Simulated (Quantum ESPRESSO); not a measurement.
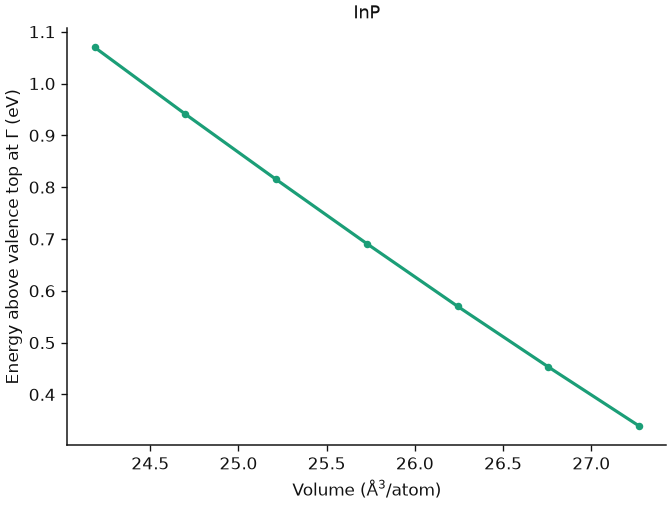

Lowest conduction level at Γ, counted from the valence-band top at Γ.

System: wurtzite InP, space group P6_3mc (No. 186), 4 atoms in the cell. The cell is scaled at fixed shape and fractional positions. At 25.73 Å³/atom, a = 4.168 Å, c = 6.840 Å (hexagonal axes). Quantum ESPRESSO; r2SCAN, SG15 PBE 1.2, no spin polarisation, no spin-orbit coupling, 5×5×3 k mesh, 952 eV cutoff, Fermi-Dirac smearing of 0.05 eV.

> How does this level move from 24.18 Å³/atom to 27.27 Å³/atom?

Γ falls by 0.73 eV.

> What is the deformation potential dE/d ln V?

A straight line against ln V has a slope of −6.1 eV at Γ.

The values:
| volume | Γ (eV) |
| --- | --- |
| 24.18 Å³/atom | 1.07 |
| 24.70 Å³/atom | 0.94 |
| 25.21 Å³/atom | 0.81 |
| 25.73 Å³/atom | 0.69 |
| 26.24 Å³/atom | 0.57 |
| 26.76 Å³/atom | 0.45 |
| 27.27 Å³/atom | 0.34 |

The potentials were made for another functional. Spin-orbit coupling is left out, which matters for In. LDA, GGA and most meta-GGA functionals understate gaps. The usual form of InP is zincblende.

Timing: 7 timed runs behind this (r2SCAN single point; inputs of 4 atoms) took 2 to 2.1 min of wall time each (median 2 min), on 4 MPI ranks of Arm Neoverse V1. Launch command: `OMP_NUM_THREADS=1 mpirun -n 4 pw.x -nk 2 -in pw.in > pw.out`. The hosts were shared with other jobs, which can slow a run. The version of Quantum ESPRESSO was 7.5.
